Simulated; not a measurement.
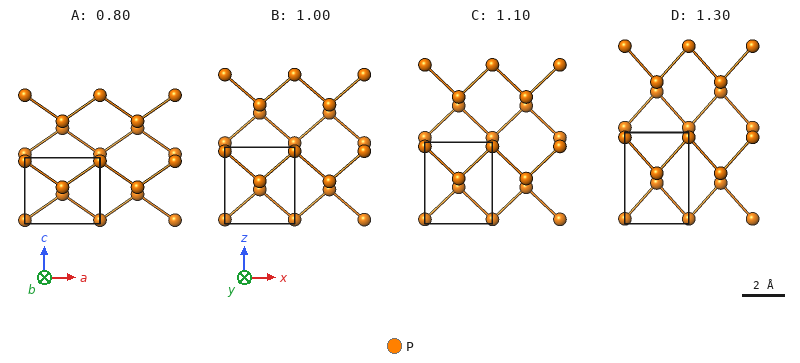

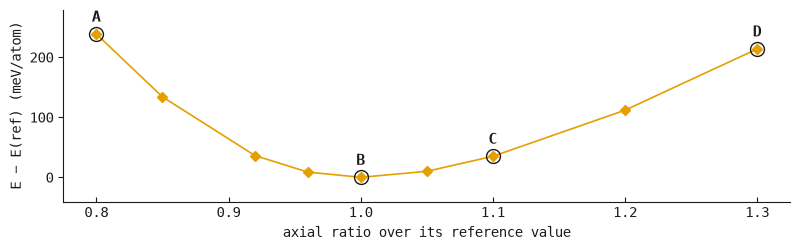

A scan of solid P (Imma): the ratio of the cell's length along z to its lengths across, counted as 1 for the reference, is changed at fixed volume (a c/a path), with the atoms kept at their fractional coordinates. x, y and z are the Cartesian axes of the input. The lettered frames are marked on the plot. A ball-and-stick model of the conventional cell (2 times the calculation's cell), repeated 2 × 2 × 2 with one cell outlined, seen along the b axis. Lengths and directions refer to the drawn axes.

All numbers below come from DFT LDA, scalar-relativistic, plane waves, PAW. (plane-wave cutoff 650 eV; k-point mesh 20 × 20 × 20; occupations gaussian; smearing width 0.15 eV; no spin polarisation). Energies (free energies at the smearing named) are counted from the cell as listed in its source, which wasn't relaxed.

Q: Read off the main features of the energy profile.

A: The lowest computed point lies at the relative ratio 1.00 (0.0 meV/atom). The end points stand at 238.5 meV/atom (0.80) and 213.7 meV/atom (1.30). The unrelaxed reference is under a pressure of −2.1 GPa. The distortion keeps the space group Imma. At the relative ratio 1.30 the cell of the drawing goes a 3.383 → 3.100 Å, b 5.030 → 4.609 Å, c 3.718 → 4.429 Å.

Time and hardware: 9 of the runs behind this (LDA single point; inputs of 2 atoms) needed 36 to 54 s of wall time each (median 38 s), on one thread of Intel Xeon Platinum 8259CL (Skylake/Cascade Lake). Launch command: `dft run input.yaml --threads 1 --pin off --max-ram 2560MiB --backend cpu --events-out ev --progress --plain --runs-dir out`. The hosts were shared, and the program was a development build.
